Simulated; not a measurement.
Cell and atoms:

```yaml
crystal:
  lattice:
    - [3.14588, 0.00000, 0.00000]
    - [-1.57294, 2.72441, 0.00000]
    - [0.00000, 0.00000, 23.56746]
  atoms:
    - { symbol: W, position: [0.31480, 0.65740, 0.63273] }
    - { symbol: W, position: [0.66667, 0.33333, 0.36542] }
    - { symbol: S, position: [0.33333, 0.66667, 0.29895] }
    - { symbol: S, position: [0.66667, 0.33333, 0.56805] }
    - { symbol: S, position: [0.33333, 0.66667, 0.43195] }
    - { symbol: S, position: [0.66667, 0.33333, 0.70105] }
```

Characterise the structure given above.

Answer. Formula: WS2. The cell comprises 2 formula units: 2 W, 4 S. The polyhedra are WS6 trigonal prisms; they share edges. About every W there are six S in a trigonal prismatic arrangement at 2.33 to 2.45 Å. The S atoms are each bonded to three W in a trigonal pyramidal arrangement at 2.33 to 2.45 Å. Some metal-metal contacts may not be counted. The contacts within bonding distance build WS2 layers parallel to (001).

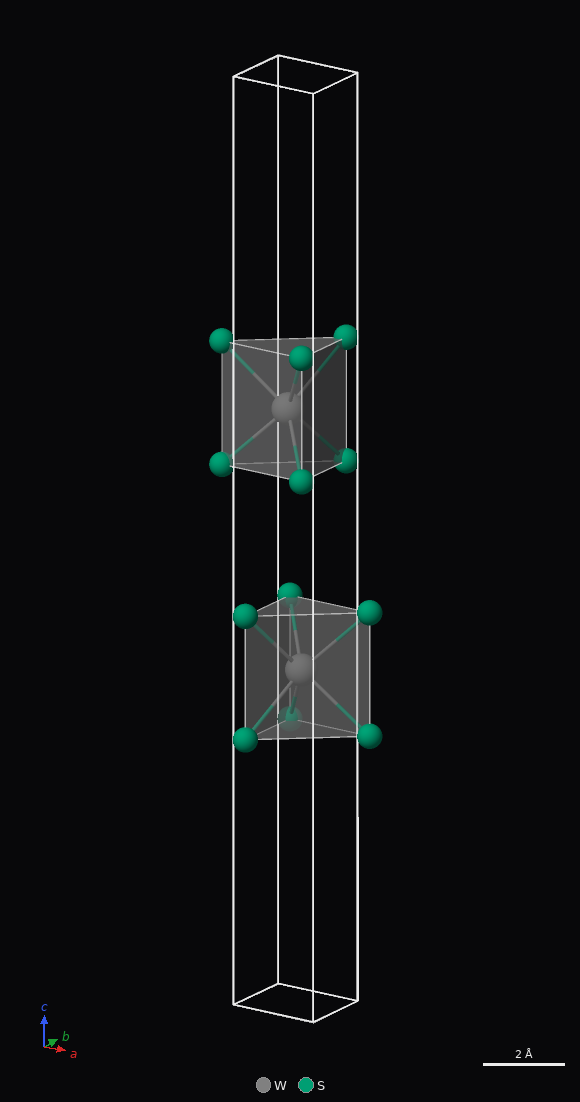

The structure above is drawn in polyhedral style and viewed slightly off an axis. The wireframe shows the simulation cell. Some atoms of the next cells are drawn as well. Colours: tungsten grey, sulfur teal.

The initial geometry was a structure listed in the Materials Project. The cell was then strained or its atoms displaced on purpose. A calculation with the program used it as input.

At this level of theory the cell isn't at rest (force components up to 1.5 eV/Å), so its distances can differ from those at equilibrium, the more so the softer the solid.

Time and hardware: the PBEsol single point behind this (6 atoms in its input) took 35 s (wall time) on one thread of Intel Xeon Platinum 8488C (Sapphire Rapids), with a peak memory of 0.71 GiB. The command was `dft run input.yaml --threads 1 --pin off --max-ram 2560MiB --backend cpu --events-out ev --progress --plain --runs-dir out`. The host was shared with other jobs. The program was a development build.
